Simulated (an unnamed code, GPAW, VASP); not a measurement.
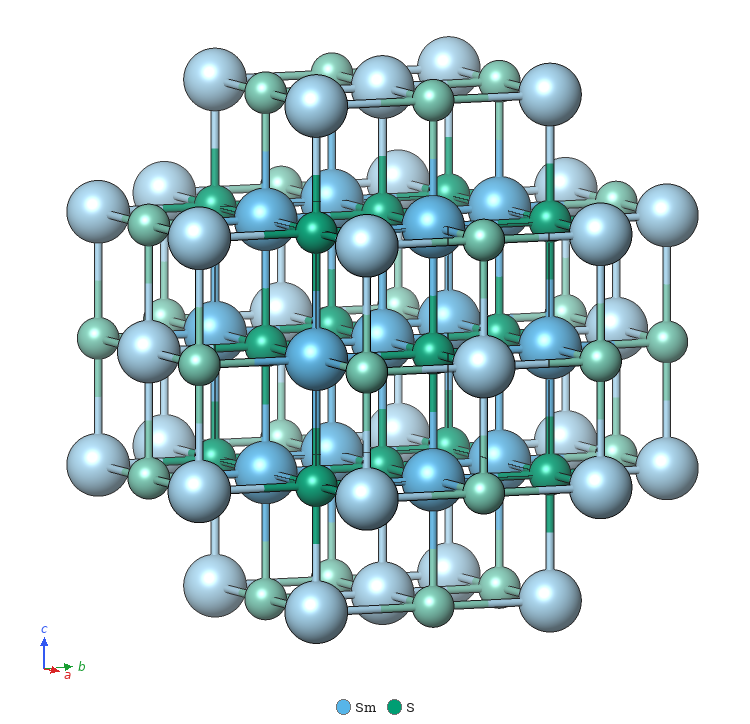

SmS, rock salt (NaCl type), space group Fm-3m (No. 225), a = 5.880 Å, b = 5.880 Å, c = 5.880 Å, α = 90.00°, β = 90.00°, γ = 90.00° (25.41 Å³/atom). An orthographic ball-and-stick view of the structure, slightly off an axis. Atoms at the boundary of the conventional unit cell (the box) are drawn once for each face, edge or corner they touch. Bonds that leave the box are completed with the atoms at their other ends, in fainter colours. The cell is a structure as deposited in the Crystallography Open Database.

The cell was scaled uniformly, at fixed shape and fractional positions, in four programs or potential sets. Alike in all runs: functional PBE; k mesh 8 × 8 × 8 on the run's cell of 2 atoms; occupations fermi-dirac, width 0.05 eV; collinear spin, ferromagnetic start; no spin-orbit coupling.

Energies from GPAW (PAW data 1.2.1):

| volume (Å³/atom) | E − E(lowest point) (meV/atom) |
| --- | --- |
| 23.887 | 5.07 |
| 24.396 | 0.63 |
| 24.904 | 0.00 |
| 25.412 | 2.84 |
| 25.920 | 8.76 |
| 26.429 | 17.47 |
| 26.937 | 28.67 |

What equilibrium volume and bulk modulus do these points give?

Answer. V0 = 24.73 Å³/atom (a0 = 5.827 Å), B0 = 54.7 GPa and B0′ = 4.2. V0 lies 2.7 % below the volume of the cell as given.

The same fit in all programs:

```tsv
program	V0 (Å³/atom)	a0 (Å)	B0 (GPa)	B0′
GPAW (PAW data 1.2.1)	24.73	5.827	54.7	4.2
unnamed-code LAPW (all-electron)	24.63	5.819	53.9	4.3
unnamed code (unnamed-code PAW soft_1)	24.52	5.811	55.0	4.4
VASP (PBE potentials, release 64 Sm, S)	?	?	?	?
```

Estimate the row of VASP (PBE potentials, release 64 Sm, S).

Answer. V0 = 24.54 Å³/atom, a0 = 5.812 Å, B0 = 55.3 GPa and B0′ = 4.4. The other rows span 24.52 to 24.73 Å³/atom and 53.9 to 55.0 GPa.

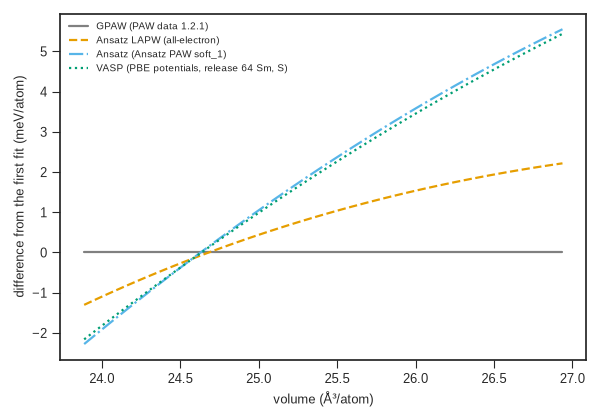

Each fitted curve, counted from its own minimum, less that of GPAW (PAW data 1.2.1). With one functional throughout, the spread comes from potentials, basis sets and numerical settings; B0′ is uncertain by a few tenths over so narrow a range. Each run keeps the magnetic state that it reached from a ferromagnetic start.

Notes on single rows: GPAW (PAW data 1.2.1): one-centre terms of the f shell are cut off.

Caveat: semilocal functionals without U treat localised f shells poorly, and where the shell is open runs can settle in different occupations.

Wall-clock times with 2 atoms in the input: PBE equation of state in the unnamed code (2 runs), 64 s to 1.8 min each on 1 to 2 threads. They ran on various Arm Neoverse and Intel Xeon processors. The hosts were shared, and the unnamed code was a development build.
